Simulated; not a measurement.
A series of calculations on KNi2S2

## 1. Relaxation

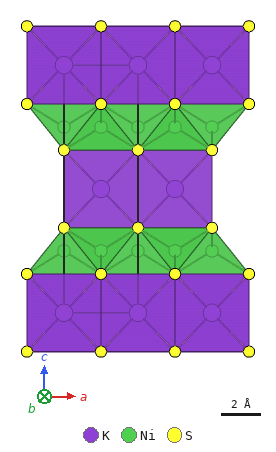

Crystalline KNi₂S₂ (built on the KNi2S2-type type), before the relaxation. Style: polyhedral. Shown: the conventional cell (2 times the calculation's cell), repeated 2 × 1 × 1 with one cell outlined, along the b axis. Lengths and directions refer to the drawn axes.

Case: volume × 1.070.

Method: DFT PBE, scalar-relativistic, plane waves, PAW.

Input
```yaml
crystal:
  lattice:
    - [-1.9468078395, 1.9468078395, 6.5122523327]
    - [1.9468078395, -1.9468078395, 6.5122523327]
    - [1.9468078395, 1.9468078395, -6.5122523327]
  atoms:
    - { symbol: K, position: [0.0, 0.0, 0.0] }
    - { symbol: Ni, position: [0.75, 0.25, 0.5], spin: 0.54 }
    - { symbol: Ni, position: [0.25, 0.75, 0.5], spin: 0.54 }
    - { symbol: S, position: [0.3430844633, 0.3430844633, 0.0] }
    - { symbol: S, position: [0.6569155367, 0.6569155367, 0.0] }
basis:
  ecutwfc: 420
  ecutrho_ratio: 4
kpoints:
  mp_grid: { grid: [10, 10, 10] }
hamiltonian:
  xc: pbe
scf:
  occupations: { method: gaussian, width: 0.05 }
output:
  forces: true
  stress: true
  eigenvalues: true
  populations: true
magnetization:
  spin_polarized: true
relax:
  f_tol: 0.01
  max_steps: 40
  cell: { stress_tol: 0.1, fix: [volume] }
```

Run as
```bash
dft run input.yaml --threads 4 --pin off --max-ram 7168MiB --backend cpu --events-out ev --progress --plain --runs-dir out
```

> Where does the relaxation end?

The largest moves relative to the cell, 0.026 Å, are those of S4 and S5. S4 goes along −c. Ni and K stay in place. The drawn cell changes at constant volume: a = b 3.894 → 3.882 Å (−0.3 %), c 13.025 → 13.101 Å (+0.6 %). Some distances before and after: K1–S4 3.429 → 3.445 Å, Ni2–S4 2.293 → 2.279 Å. The space group stays I4/mmm (No. 139). Over 2 accepted moves (3 points after the start) the energy falls by 1.3 meV per atom. The largest force component goes from 0.22 to 0.0022 eV/Å. The pressure goes from −2.88 to −2.16 GPa. At 1 point the geometry stayed and the basis and grid were re-selected for the new cell (energy shift of less than 0.05 meV per atom at most each time).

History of the run:

```json
{"step": "0", "E − E(0), meV/atom": "0.00", "largest force component, eV/Å": "0.2237", "pressure, GPa": "-2.88", "note": ""}
{"step": "1", "E − E(0), meV/atom": "-0.91", "largest force component, eV/Å": "0.1234", "pressure, GPa": "-2.56", "note": ""}
{"step": "2", "E − E(0), meV/atom": "-1.28", "largest force component, eV/Å": "0.0021", "pressure, GPa": "-2.16", "note": ""}
{"step": "3", "E − E(0), meV/atom": "-1.27", "largest force component, eV/Å": "0.0022", "pressure, GPa": "-2.16", "note": "same geometry, new basis"}
```

## 2. Relaxation

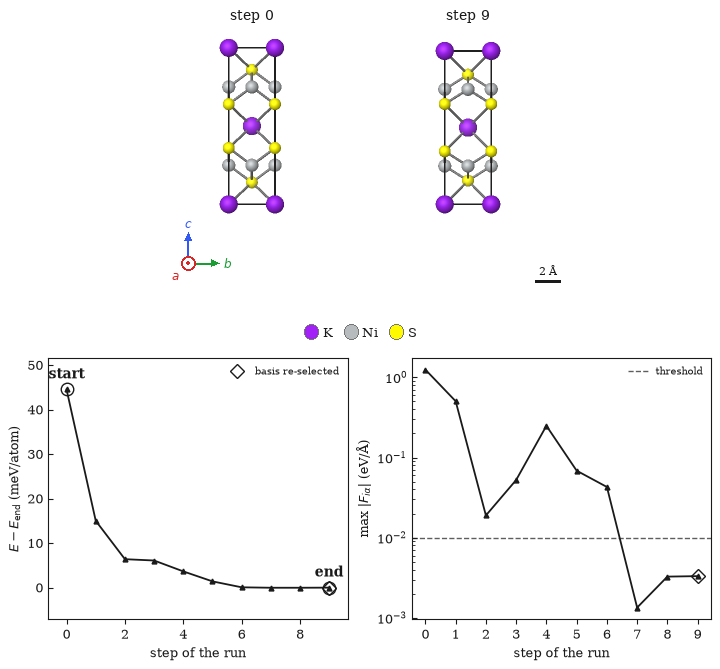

First and last geometry of a relaxation of solid KNi2S2 (built on the KNi2S2-type type), with the history of the run. Style: ball-and-stick. Shown: the conventional cell (2 times the calculation's cell), along the a axis. Lengths and directions refer to the drawn axes.

Method: DFT PBE, scalar-relativistic, plane waves, PAW.

Input
```yaml
crystal:
  lattice:
    - [-1.9017973885, 1.9017973885, 6.4358107878]
    - [1.9017973885, -1.9017973885, 6.4358107878]
    - [1.9017973885, 1.9017973885, -6.4358107878]
  atoms:
    - { symbol: K, position: [0.0, 0.0, 0.0] }
    - { symbol: Ni, position: [0.75, 0.25, 0.5], spin: 2.0 }
    - { symbol: Ni, position: [0.25, 0.75, 0.5], spin: 2.0 }
    - { symbol: S, position: [0.36, 0.36, 0.0] }
    - { symbol: S, position: [0.64, 0.64, 0.0] }
basis:
  ecutwfc: 420
  ecutrho_ratio: 4
kpoints:
  mp_grid: { grid: [10, 10, 10] }
hamiltonian:
  xc: pbe
scf:
  occupations: { method: gaussian, width: 0.05 }
output:
  forces: true
  stress: true
  eigenvalues: true
  populations: true
magnetization:
  spin_polarized: true
relax:
  f_tol: 0.01
  max_steps: 60
  cell: { stress_tol: 0.04 }
```

Run as
```bash
dft run input.yaml --threads 4 --pin off --max-ram 7168MiB --backend cpu --events-out ev --progress --plain --runs-dir out
```

What do the curves and the structures tell?

Answer. It converged. The largest moves relative to the cell, 0.18 Å, are those of S4 and S5. S4 goes along −c. Ni and K stay in place. Cell: a = b 3.804 → 3.825 Å (+0.5 %), c 12.872 → 12.616 Å (−2.0 %). Volume −0.9 %. Near-neighbour distances that change, for instance: Ni2–S4 2.371 → 2.262 Å, K1–S4 3.237 → 3.332 Å. Bond angles that change, for instance: S4–Ni3–S4 106.7° → 115.5°, S4–Ni3–S5 110.9° → 106.6°. The space group stays I4/mmm (No. 139). Over 8 accepted moves (9 points after the start) the energy falls by 44.5 meV per atom. Largest force component: 1.2 eV/Å at the start, 0.0033 eV/Å at the end. The pressure goes from −3.81 to −0.01 GPa. The SCF was repeated once at an unchanged geometry on a basis and grid sized afresh for the cell, which shifted the energy by less than 0.05 meV per atom at most. The run took 2.2 min on 4 threads of Arm Neoverse V2, on a shared host, peak memory 0.79 GiB.

```csv
step,"E − E(0), meV/atom","largest force component, eV/Å","pressure, GPa","volume, Å³/atom",note
0,0.00,1.2472,-3.81,18.622,
1,-29.52,0.5042,-2.57,18.912,
2,-38.13,0.0190,-0.01,18.482,
3,-38.43,0.0525,-0.02,18.442,
4,-40.88,0.2488,-0.30,18.366,
5,-43.12,0.0686,0.17,18.151,
6,-44.45,0.0429,0.09,18.345,
7,-44.55,0.0013,0.05,18.426,
8,-44.55,0.0033,-0.01,18.454,
9,-44.53,0.0033,-0.01,18.454,"same geometry, new basis"
```

## 3. A change

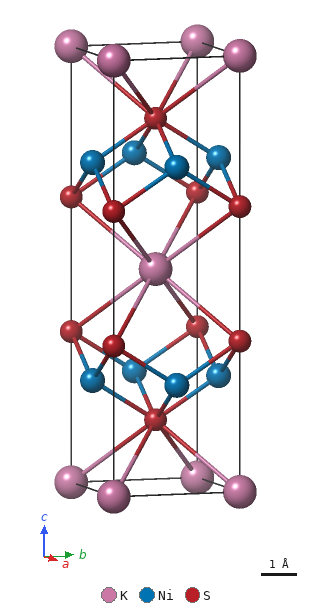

This is solid KNi2S2 (built on the KNi2S2-type type). Style: ball-and-stick. Shown: the conventional cell (2 times the calculation's cell), slightly off an axis. Lengths and directions refer to the drawn axes.

Method: DFT PBE, scalar-relativistic, plane waves, PAW. Set-up: plane-wave cutoff 420 eV; k-point mesh 10 × 10 × 10; occupations gaussian; smearing width 0.05 eV; collinear spin.

Now this is done to it. The cell is strained by +0.5 % along [1 1 0], −0.5 % along [1 −1 0], none along the third axis (volume 0.0 %), the atoms keeping their fractional coordinates. No relaxation follows.

Input file:
```yaml
crystal:
  lattice:
    - [-1.9026946453, 1.9026946453, 6.3081437972]
    - [1.9026946453, -1.9026946453, 6.3081437972]
    - [1.9218172045, 1.9218172045, -6.3081437972]
  atoms:
    - { symbol: K, position: [0.0, 0.0, 0.0] }
    - { symbol: Ni, position: [0.75, 0.25, 0.5], spin: 0.45 }
    - { symbol: Ni, position: [0.25, 0.75, 0.5], spin: 0.45 }
    - { symbol: S, position: [0.3457121889, 0.3457121889, 0.0] }
    - { symbol: S, position: [0.6542878111, 0.6542878111, 0.0] }
basis:
  ecutwfc: 420
  ecutrho_ratio: 4
kpoints:
  mp_grid: { grid: [10, 10, 10] }
hamiltonian:
  xc: pbe
scf:
  occupations: { method: gaussian, width: 0.05 }
output:
  forces: true
  stress: true
  eigenvalues: true
  populations: true
magnetization:
  spin_polarized: true
```

Command:
```bash
dft run input.yaml --threads 4 --pin off --max-ram 7168MiB --backend cpu --events-out ev --progress --plain --runs-dir out
```

> What does the calculation give for the changed structure?

The energy changes by less than 1 meV per atom. Pressure: 0.0 GPa before, 0.0 GPa after. The principal stresses (compression positive) are 0.2 GPa along [1 −1 0], −0.2 GPa along [1 1 0], none along the third axis. The forces stay under 0.01 eV/Å. The absolute magnetisation per cell goes from 1.12 to 1.13 μB (net moment 1.11 and 1.11 μB). Near-neighbour distances before and after: K–S 3.332 → 3.321 to 3.343 Å. The space group (tolerance 0.01 Å) goes from I4/mmm (No. 139) to Fmmm (No. 69).
